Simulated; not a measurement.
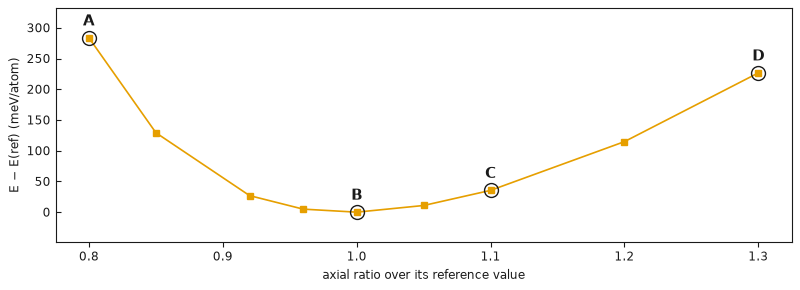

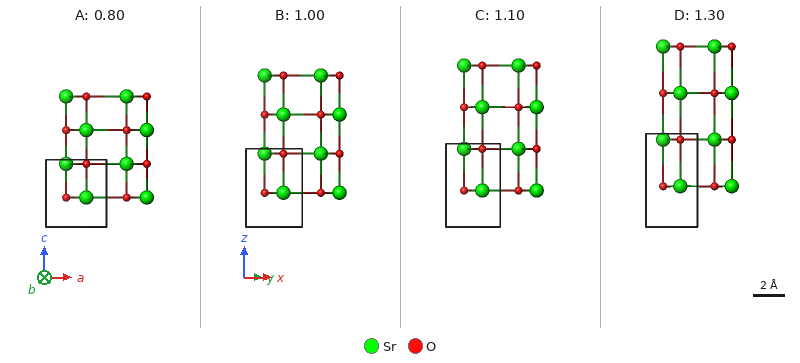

A crystal of SrO (P6_3mc): the ratio of the cell's length along z to its lengths across, counted as 1 for the reference, is changed at fixed volume (a c/a path), with the atoms kept at their fractional coordinates. x, y and z are the Cartesian axes of the input. The lettered frames are marked on the plot. A ball-and-stick model of the cell of the calculation, repeated 2 × 2 × 2 with one cell outlined, seen along the b axis.

These are results of an electronic-structure code, DFT LDA, scalar-relativistic, plane waves, PAW, not measurements. (plane-wave cutoff 420 eV; k-point mesh 9 × 9 × 6; occupations gaussian; smearing width 0.05 eV; no spin polarisation). Energies (free energies at the smearing named) are counted from the cell as listed in its source, which wasn't relaxed.

### Read off the main features of the energy profile.

Of the computed points the lowest is at the relative ratio 1.00, 0.0 meV/atom. The end points stand at 283.5 meV/atom (0.80) and 226.5 meV/atom (1.30). The unrelaxed reference is under a pressure of −4.5 GPa. The distortion keeps the space group P6_3mc. At the relative ratio 1.30 the cell of the drawing goes a 4.275 → 3.917 Å, b 4.275 → 3.917 Å, c 5.156 → 6.141 Å.

Cost: 9 of the runs behind this (LDA single point; inputs of 4 atoms) took 3.3 to 6.8 s of wall time each (median 3.4 s), on one thread (processor not recorded). The program was a development build.
